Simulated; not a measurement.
The coordinates of a crystal:

```xyz
12
Lattice="2.9001 -0.0191 -0.0082 -1.4666 2.4904 0.0002 -0.0412 -0.0227 14.7223" Properties=species:S:1:pos:R:3 pbc="T T T"
O     2.8389    0.0310    4.0247
Li   -0.0179    1.6501    2.4511
Li   -0.0206   -0.0114    7.3612
Al    1.3640    0.7039    4.8796
O     1.4068    0.7936    1.0700
O     1.3696    0.8600    8.9350
Al   -0.1053    1.5329    9.7899
O    -0.0625    1.6225    5.9802
O    -0.0997    1.6889   13.8452
Li    1.4102    0.7985   12.2632
Al    1.3255    2.3427   14.6919
O     1.3683    2.4323   10.8823
```

**What does this file describe?**

The stoichiometry is LiAlO2. The atoms as placed leave only P1. It is a distorted form of a rhombohedral (trigonal R) structure, space group R-3m (No. 166) within 0.45 Å: α-NaFeO₂ type. The cell has 12 atoms, namely 3 Li, 3 Al, 6 O. Each O atom is coordinated by three Li and three Al in a distorted octahedral arrangement (2.14 to 2.36 Å to Li, 1.78 to 2.04 Å to Al). Each Li atom is coordinated by six O in a distorted octahedral arrangement at 2.14 to 2.36 Å. Around each Al lie six O in a distorted octahedral arrangement at 1.78 to 2.04 Å. With all bonds counted the structure is a three-dimensional framework. Leaving out the bonds to Li, what remains is AlO2 layers parallel to (001).

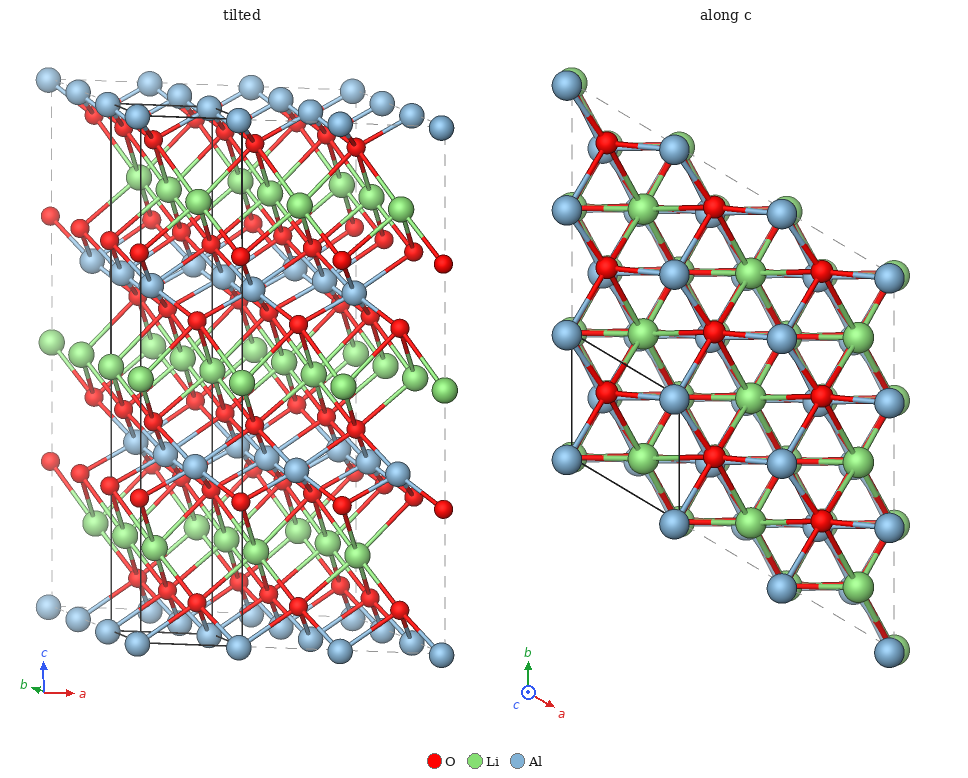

The crystal in a ball-and-stick representation, seen slightly off an axis and along the c axis. Solid lines give the drawn cell (a repeat of the simulation cell), repeated here 3×3×1 times.

The structure comes from a structure listed in the Materials Project. The cell was then strained or its atoms displaced on purpose. A calculation with the program used it as input.

At this level of theory the cell isn't at rest (force components up to 2.8 eV/Å), so its distances can differ from those at equilibrium, the more so the softer the solid.

Time and hardware: the PBE single point behind this (4 atoms in its input) took 16 s on one thread (processor not recorded). The program was a development build.
